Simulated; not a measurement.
Crystal: Li₂PdO₂, the end point of a relaxation at fixed volume with DFT PBE, scalar-relativistic, plane waves, PAW.

```
CELL_PARAMETERS angstrom
3.00832 0.00000 0.00000
0.00000 3.73883 0.00000
0.00000 0.00000 9.16638
ATOMIC_POSITIONS crystal
Li 0.50000 0.50000 0.80177
Li 0.00000 0.00000 0.69823
Pd 0.00000 0.00000 0.00000
O 0.00000 0.50000 0.65135
O 0.50000 0.00000 0.84865
Li 0.00000 0.00000 0.30177
Li 0.50000 0.50000 0.19823
Pd 0.50000 0.50000 0.50000
O 0.50000 0.00000 0.15135
O 0.00000 0.50000 0.34865
```

### What does its first Brillouin zone look like, and which path through it is standard?

It has a body-centred orthorhombic lattice (oI; extended symbol oI1). The zone is a truncated octahedron in its combinatorial type: 14 faces (6 with 4 edges, 8 with 6 edges), 36 edges, 24 vertices. Path: Γ–X–F₂ | Σ₀–Γ–Y₀ | U₀–X | Γ–R–W–S–Γ–T–W.

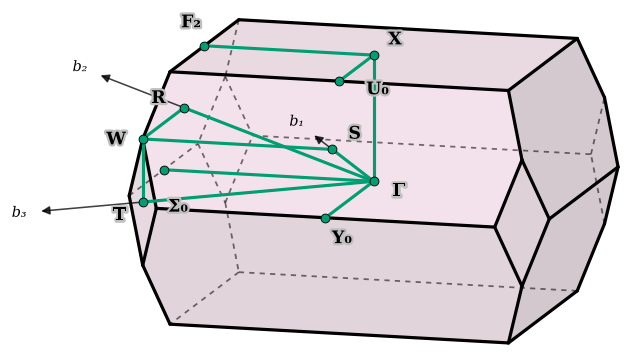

Labels and path follow the convention of Hinuma et al. (2017), as computed by seekpath; the arrows show the directions of the reciprocal primitive vectors b₁, b₂, b₃, in which coordinates are given; lengths include the factor 2π.

```tsv
point	k₁	k₂	k₃	length of k (1/Å)
Γ	0	0	0	0.000
X	1/2	1/2	−1/2	0.685
S	1/2	0	0	0.907
R	0	1/2	0	1.099
T	0	0	1/2	1.340
W	1/4	1/4	1/4	1.383
Σ₀	−0.277	0.277	0.277	1.157
F₂	0.277	0.723	−0.277	1.157
Y₀	0.292	−0.292	0.292	0.980
U₀	0.708	0.292	−0.292	0.980
```

Cost: the PBE fixed-volume relaxation behind this (5 atoms in its input) took 73 s of wall time on one thread (processor not recorded). The command was `dft run input.yaml --threads 1 --pin off --max-ram 2560MiB --backend cpu --events-out ev --progress --plain --runs-dir out`. The program was a development build.
